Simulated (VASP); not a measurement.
## TaF$_{3}$: geometry relaxation (part 1 of 2)

The run: geometry relaxation of TaF$_{3}$ (Pm-3m, 4 atoms in the cell). Method and program: Kohn-Sham DFT of a periodic cell, PBE with D3(BJ), VASP PAW PBE potentials, recommended, no spin polarisation (VASP 6.6.1).

The structure derives from an entry of the Crystallography Open Database.

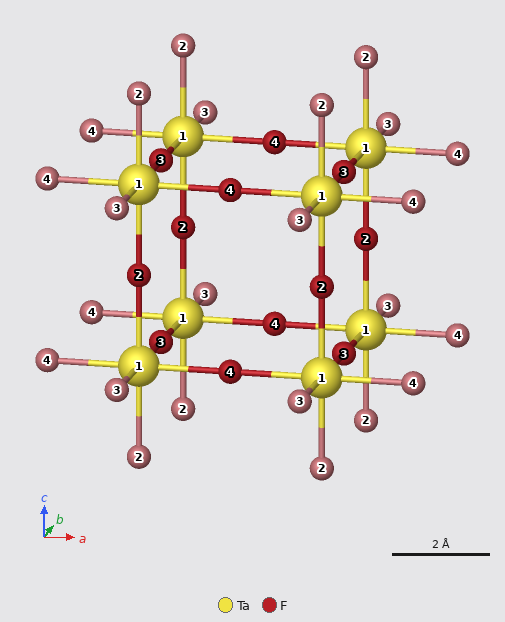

Figure 1. The structure as given in the input (ball-and-stick view of the cell of the calculation, seen slightly off an axis; neighbours outside the cell are drawn fainter; atoms are numbered from 1 in the order of the input). An atom can appear more than once, as a periodic image. Near neighbours in the periodic cell (some may lie outside the picture): Ta has 6 F at 1.95 Å; F has 2 Ta at 1.95 Å.

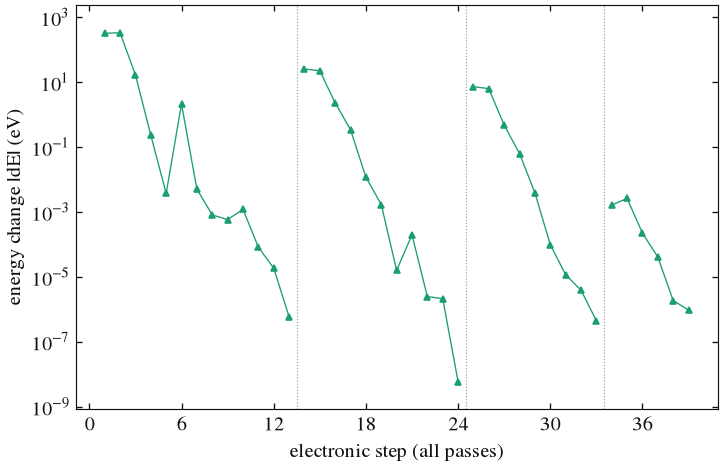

Figure 2. Convergence of the self-consistent field: energy change |dE| against the electronic step. Each stretch between dotted lines is the SCF of one geometry step of a relaxation. The 4 ionic steps take 6 to 13 electronic steps each. The density is held fixed in the first few steps, and dE rises again when its update begins.

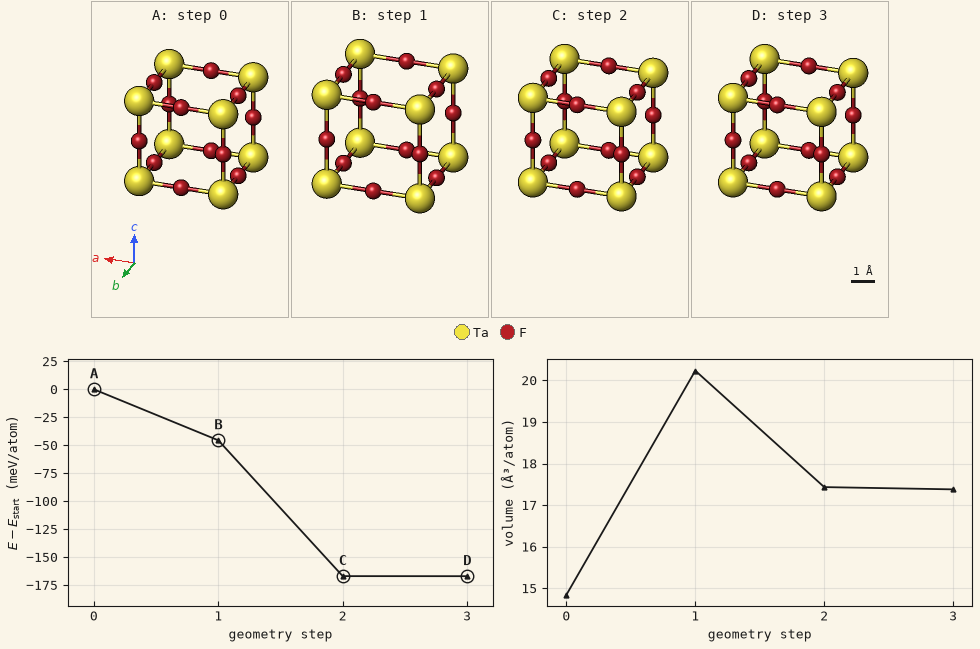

Figure 3. Frames of the relaxation (ball-and-stick view of the cell of the calculation, seen at an oblique angle) above the curves, on which the letters mark them (steps are counted from 0).

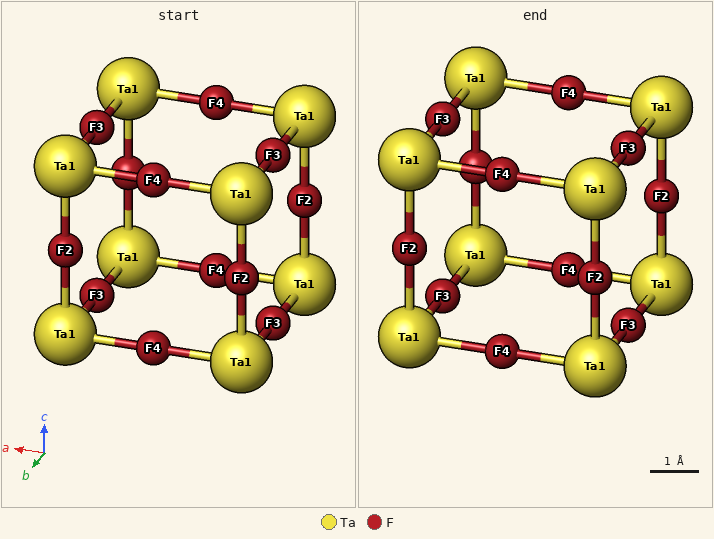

Figure 4. Before (left) and after (right) the relaxation, at one scale (ball-and-stick view of the cell of the calculation, seen at an oblique angle). No atom moves by more than 0.005 Å relative to the cell. Cell: a = b = c 3.901 → 4.112 Å (+5.4 %). Volume +17.1 %. Among the contacts that change: Ta1–F2 1.951 → 2.056 Å. The space group stays Pm-3m (No. 221). The energy falls by 167 meV per atom in 3 geometry steps. All forces vanish by symmetry, so only the cell relaxes. (Atoms are counted from 1 in the order of the input.)

The input and output of the run follow.

INCAR:
```
SYSTEM = TaF3
  PREC = Accurate
  ENCUT = 600
  EDIFF = 1E-6
  ISMEAR = -1
  SIGMA = 0.05
  LREAL = .FALSE.
  LASPH = .TRUE.
  NELM = 60
  ALGO = Normal
  ISIF = 3
  LWAVE = .FALSE.
  LCHARG = .FALSE.
  GGA = PE
  IVDW = 12
  IBRION = 2
  NSW = 60
  EDIFFG = -0.02
  KPAR = 2
```

KPOINTS:
```
regular mesh
0
G
  6 6 6
  0 0 0
```

POSCAR:
```
TaF3
1.0
    3.9012000000      0.0000000000      0.0000000000
    0.0000000000      3.9012000000      0.0000000000
    0.0000000000      0.0000000000      3.9012000000
Ta F
1 3
Direct
    0.0000000000      0.0000000000      0.0000000000
    0.0000000000      0.0000000000      0.5000000000
    0.0000000000      0.5000000000      0.0000000000
    0.5000000000      0.0000000000      0.0000000000
```

Command:
```bash
cat potpaw_PBE.64/Ta_pv/POTCAR potpaw_PBE.64/F/POTCAR > POTCAR
mpirun -np 2 vasp_std > vasp.out
```

OSZICAR:
```
N       E                     dE             d eps       ncg     rms          rms(c)
DAV:   1     0.320069249389E+03    0.32007E+03   -0.19899E+04   800   0.175E+03
DAV:   2    -0.111867463469E+02   -0.33126E+03   -0.32431E+03  1076   0.452E+02
DAV:   3    -0.279415688931E+02   -0.16755E+02   -0.16440E+02   952   0.103E+02
DAV:   4    -0.281727310643E+02   -0.23116E+00   -0.22768E+00  1036   0.122E+01
DAV:   5    -0.281764349446E+02   -0.37039E-02   -0.36910E-02   984   0.112E+00    0.304E+01
DAV:   6    -0.260405738688E+02    0.21359E+01   -0.10559E+01   912   0.302E+01    0.161E+01
DAV:   7    -0.260355680543E+02    0.50058E-02   -0.23051E-01   872   0.466E+00    0.850E+00
DAV:   8    -0.260363773563E+02   -0.80930E-03   -0.18166E-02   908   0.160E+00    0.579E-01
DAV:   9    -0.260369544389E+02   -0.57708E-03   -0.19006E-03   932   0.364E-01    0.830E-02
DAV:  10    -0.260381515222E+02   -0.11971E-02   -0.10069E-03   812   0.220E-01    0.162E-02
DAV:  11    -0.260382333960E+02   -0.81874E-04   -0.81862E-05   888   0.533E-02    0.988E-03
DAV:  12    -0.260382518208E+02   -0.18425E-04   -0.21313E-05   748   0.229E-02    0.557E-03
DAV:  13    -0.260382524095E+02   -0.58862E-06   -0.46893E-07   636   0.422E-03
   1 F= -.26531057E+02 E0= -.26519599E+02  d E =-.265311E+02
       N       E                     dE             d eps       ncg     rms          rms(c)
DAV:   1    -0.512930420646E+02   -0.25255E+02   -0.62741E+02   884   0.254E+02    0.415E+01
DAV:   2    -0.289726671788E+02    0.22320E+02   -0.78181E+01   848   0.677E+01    0.148E+01
DAV:   3    -0.266920552635E+02    0.22806E+01   -0.44927E+00   856   0.176E+01    0.542E+00
DAV:   4    -0.263510671757E+02    0.34099E+00   -0.13386E+00   904   0.908E+00    0.824E-01
DAV:   5    -0.263627585848E+02   -0.11691E-01   -0.60435E-02   876   0.232E+00    0.351E-01
DAV:   6    -0.263644448194E+02   -0.16862E-02   -0.98793E-03   872   0.682E-01    0.135E-01
DAV:   7    -0.263644289984E+02    0.15821E-04   -0.20037E-03   832   0.323E-01    0.914E-02
DAV:   8    -0.263642333547E+02    0.19564E-03   -0.57832E-04   836   0.171E-01    0.196E-02
DAV:   9    -0.263642309021E+02    0.24527E-05   -0.41840E-05   988   0.442E-02    0.566E-03
DAV:  10    -0.263642287813E+02    0.21207E-05   -0.48892E-06   832   0.150E-02    0.109E-03
DAV:  11    -0.263642287755E+02    0.58890E-08   -0.23553E-07   580   0.418E-03
   2 F= -.26713369E+02 E0= -.26694722E+02  d E =-.182311E+00
       N       E                     dE             d eps       ncg     rms          rms(c)
DAV:   1    -0.335962915466E+02   -0.72321E+01   -0.15178E+02   876   0.119E+02    0.225E+01
DAV:   2    -0.273257573308E+02    0.62705E+01   -0.29907E+01   884   0.422E+01    0.611E+00
DAV:   3    -0.268531056554E+02    0.47265E+00   -0.11462E+00   904   0.110E+01    0.233E+00
DAV:   4    -0.267906608304E+02    0.62445E-01   -0.14844E-01   940   0.335E+00    0.695E-01
DAV:   5    -0.267867958359E+02    0.38650E-02   -0.16230E-02   884   0.116E+00    0.196E-01
DAV:   6    -0.267866978211E+02    0.98015E-04   -0.15673E-03   888   0.370E-01    0.641E-02
DAV:   7    -0.267867093822E+02   -0.11561E-04   -0.84252E-05   968   0.788E-02    0.195E-02
DAV:   8    -0.267867055193E+02    0.38629E-05   -0.30898E-06   752   0.167E-02    0.408E-03
DAV:   9    -0.267867050766E+02    0.44263E-06   -0.71830E-07   608   0.661E-03
   3 F= -.27198853E+02 E0= -.27184902E+02  d E =-.667796E+00
       N       E                     dE             d eps       ncg     rms          rms(c)
DAV:   1    -0.267883360326E+02   -0.16305E-02   -0.65558E-02   876   0.255E+00    0.470E-01
DAV:   2    -0.267857431628E+02    0.25929E-02   -0.11536E-02   876   0.832E-01    0.151E-01
DAV:   3    -0.267855218881E+02    0.22127E-03   -0.44932E-04   904   0.217E-01    0.562E-02
DAV:   4    -0.267854813274E+02    0.40561E-04   -0.13008E-04   924   0.100E-01    0.946E-03
DAV:   5    -0.267854831768E+02   -0.18494E-05   -0.56524E-06   860   0.207E-02    0.304E-03
DAV:   6    -0.267854841172E+02   -0.94039E-06   -0.39762E-07   532   0.680E-03
   4 F= -.27199076E+02 E0= -.27185198E+02  d E =-.668018E+00
```

Parts of OUTCAR:
```
SYSTEM = TaF3
   PREC = Accurate
   ENCUT = 600
   EDIFF = 1E-6
   ISMEAR = -1
   LREAL = .FALSE.
   LASPH = .TRUE.
   NELM = 60
   ISIF = 3
   GGA = PE
   IVDW = 12
   IBRION = 2
   NSW = 60
   EDIFFG = -0.02
 IVDW          = 12
 VDW_S6        =  1.00000000  s6, scaling of the dipole-dipole dispersion
 VDW_S8        =  0.78750002  s8, scaling of the dipole-quadrupole dispersion
 VDW_A1        =  0.42890000  a1, scaling of the critical radii
 VDW_A2        =  4.44070005  a2, offset of the critical radii
 VDW_RADIUS    = 50.20216178  two-body interaction cutoff (in Angstroms)
 VDW_CNRADIUS  = 21.16708996  CN, coordination number cutoff (in Angstroms)

 ion  position               nearest neighbor table
   1  0.000  0.000  0.000-   2 1.95   3 1.95   4 1.95   2 1.95   3 1.95   4 1.95
   2  0.000  0.000  0.500-   1 1.95   1 1.95
   3  0.000  0.500  0.000-   1 1.95   1 1.95
   4  0.500  0.000  0.000-   1 1.95   1 1.95

  LATTYP: Found a simple cubic cell.
 ALAT       =     3.9012000000

  Lattice vectors:

 A1 = (   3.9012000000,   0.0000000000,   0.0000000000)
 A2 = (   0.0000000000,   3.9012000000,   0.0000000000)
 A3 = (   0.0000000000,   0.0000000000,   3.9012000000)

Analysis of symmetry for initial positions (statically):
=====================================================================
 Subroutine PRICEL returns:
 Original cell was already a primitive cell.

 Routine SETGRP: Setting up the symmetry group for a
 simple cubic supercell.

 Subroutine GETGRP returns: Found 48 space group operations
 (whereof 48 operations were pure point group operations)
 out of a pool of 48 trial point group operations.

The static configuration has the point symmetry O_h .

Analysis of symmetry for dynamics (positions and initial velocities):
=====================================================================
 Subroutine PRICEL returns:
 Original cell was already a primitive cell.

 Routine SETGRP: Setting up the symmetry group for a
 simple cubic supercell.

 Subroutine GETGRP returns: Found 48 space group operations
 (whereof 48 operations were pure point group operations)
 out of a pool of 48 trial point group operations.

The dynamic configuration has the point symmetry O_h .

 Subroutine INISYM returns: Found 48 space group operations
 (whereof 48 operations are pure point group operations),
 and found     1 'primitive' translations

----------------------------------------------------------------------------------------

                                     Primitive cell

  volume of cell :      59.3738

  direct lattice vectors                    reciprocal lattice vectors
     3.901200000  0.000000000  0.000000000     0.256331385  0.000000000  0.000000000
     0.000000000  3.901200000  0.000000000     0.000000000  0.256331385  0.000000000
     0.000000000  0.000000000  3.901200000     0.000000000  0.000000000  0.256331385

  length of vectors
     3.901200000  3.901200000  3.901200000     0.256331385  0.256331385  0.256331385

  position of ions in fractional coordinates (direct lattice)
     0.000000000  0.000000000  0.000000000
     0.000000000  0.000000000  0.500000000
     0.000000000  0.500000000  0.000000000
     0.500000000  0.000000000  0.000000000

  ion indices of the primitive-cell ions
   primitive index   ion index
                 1           1
                 2           2
                 3           3
                 4           4

----------------------------------------------------------------------------------------

 KPOINTS: regular mesh

Automatic generation of k-mesh.
 Grid dimensions read from file:
 generate k-points for:    6    6    6

 Generating k-lattice:

  Cartesian coordinates                     Fractional coordinates (reciprocal lattice)
     0.042721898  0.000000000  0.000000000     0.166666667  0.000000000  0.000000000
     0.000000000  0.042721898  0.000000000     0.000000000  0.166666667  0.000000000
     0.000000000  0.000000000  0.042721898     0.000000000  0.000000000  0.166666667

  Length of vectors
     0.042721898  0.042721898  0.042721898

  Shift w.r.t. Gamma in fractional coordinates (k-lattice)
     0.000000000  0.000000000  0.000000000

 Subroutine IBZKPT returns following result:
 ===========================================

 Found     20 irreducible k-points:

 Following reciprocal coordinates:
            Coordinates               Weight
  0.000000  0.000000  0.000000      1.000000
  0.166667  0.000000  0.000000      6.000000
  0.333333  0.000000  0.000000      6.000000
  0.500000  0.000000  0.000000      3.000000
  0.166667  0.166667  0.000000     12.000000
  0.333333  0.166667  0.000000     24.000000
  0.500000  0.166667  0.000000     12.000000
  0.333333  0.333333  0.000000     12.000000
  0.500000  0.333333  0.000000     12.000000
  0.500000  0.500000  0.000000      3.000000
  0.166667  0.166667  0.166667      8.000000
  0.333333  0.166667  0.166667     24.000000
  0.500000  0.166667  0.166667     12.000000
  0.333333  0.333333  0.166667     24.000000
  0.500000  0.333333  0.166667     24.000000
  0.500000  0.500000  0.166667      6.000000
  0.333333  0.333333  0.333333      8.000000
  0.500000  0.333333  0.333333     12.000000
  0.500000  0.500000  0.333333      6.000000
  0.500000  0.500000  0.500000      1.000000
   k-points           NKPTS =     20   k-points in BZ     NKDIM =     20   number of bands    NBANDS=     20
   number of dos      NEDOS =    301   number of ions     NIONS =      4
   total plane-waves  NPLWV =  32768
   dimension x,y,z NGX =    32 NGY =   32 NGZ =   32
   dimension x,y,z NGXF=    64 NGYF=   64 NGZF=   64
   ions per type =               1   3
   NGX,Y,Z   is equivalent  to a cutoff of  13.64, 13.64, 13.64 a.u.
   NGXF,Y,Z  is equivalent  to a cutoff of  27.27, 27.27, 27.27 a.u.
 SYSTEM =  TaF3
   PREC   = accura    normal or accurate (medium, high low for compatibility)
   ISTART =      0    job   : 0-new  1-cont  2-samecut
   ICHARG =      2    charge: 1-file 2-atom 10-const
   ISPIN  =      1    spin polarized calculation?
   LNONCOLLINEAR =      F non collinear calculations
   LSORBIT =      F    spin-orbit coupling
   LASPH  =      T    aspherical Exc in radial PAW
   ENCUT  =  600.0 eV  44.10 Ry    6.64 a.u.   7.79  7.79  7.79*2*pi/ulx,y,z
   NELM   =     60;   NELMIN=  2; NELMDL= -5     # of ELM steps
   EDIFF  = 0.1E-05   stopping-criterion for ELM
   LREAL  =      F    real-space projection
   EDIFFG = -.2E-01   stopping-criterion for IOM
   NSW    =     60    number of steps for IOM
   IBRION =      2    ionic relax: 0-MD 1-quasi-New 2-CG
   NFREE  =      1    steps in history (QN), initial steepest desc. (CG)
   ISIF   =      3    stress and relaxation
   ISYM   =      2    0-nonsym 1-usesym 2-fastsym
   POTIM  = 0.5000    time-step for ionic-motion
   TEBEG  =    0.0;   TEEND  =   0.0 temperature during run
   PSTRESS=    0.0 pullay stress
   NELECT =      32.0000    total number of electrons
   NUPDOWN=      -1.0000    fix difference up-down
   EMIN   =  10.00;   EMAX   =-10.00  energy-range for DOS
   EFERMI =   0.00;   METHOD = LEGACY
   ISMEAR =    -1;   SIGMA  =   0.05  broadening in eV -4-tet -1-fermi 0-gaus
   EFERMI_NEDOS =   21; number of points for ismear=-14 and -15
   IALGO  =     38    algorithm
   IMIX   =      4    mixing-type and parameters
     AMIX     =   0.40;   BMIX     =  1.00
     AMIX_MAG =   1.60;   BMIX_MAG =  1.00
  volume/ion in A,a.u.               =      14.84       100.17
  Fermi-wavevector in a.u.,A,eV,Ry     =   1.332273  2.517631 24.149685  1.774952
  Thomas-Fermi vector in A             =   2.461221
   LORBIT       =      0    0 simple, 1 ext, 2 COOP (PROOUT), +10 PAW based schemes
   GGA     = PE    functional components
   LHFCALC =     F    Hartree Fock is set to
   AEXX    =    0.0000 exact exchange contribution
   IVDW    =    12    specifies the selected vdW correction
   LEPSILON=     F    determine dielectric tensor
   LRPA    =     F    only Hartree local field effects (RPA)
 conjugate gradient relaxation of ions
 non-spin polarized calculation
  energy-cutoff  :      600.00
  volume of cell :       59.37
 maximum number of plane-waves:      2008
 NGX is ok and might be reduce to    32
   NGX = 15   NGY = 15   NGZ = 15

--------------------------------------- Ionic step        1  -------------------------------------------

 number of electron      31.9999957 magnetization

 Free energy of the ion-electron system (eV)
  ---------------------------------------------------
  ext. energy  EPLUGINS =         0.00000000
  ---------------------------------------------------
  free energy    TOTEN  =       -26.03825241 eV

  energy without entropy =      -26.01533498  energy(sigma->0) =      -26.02679369
```
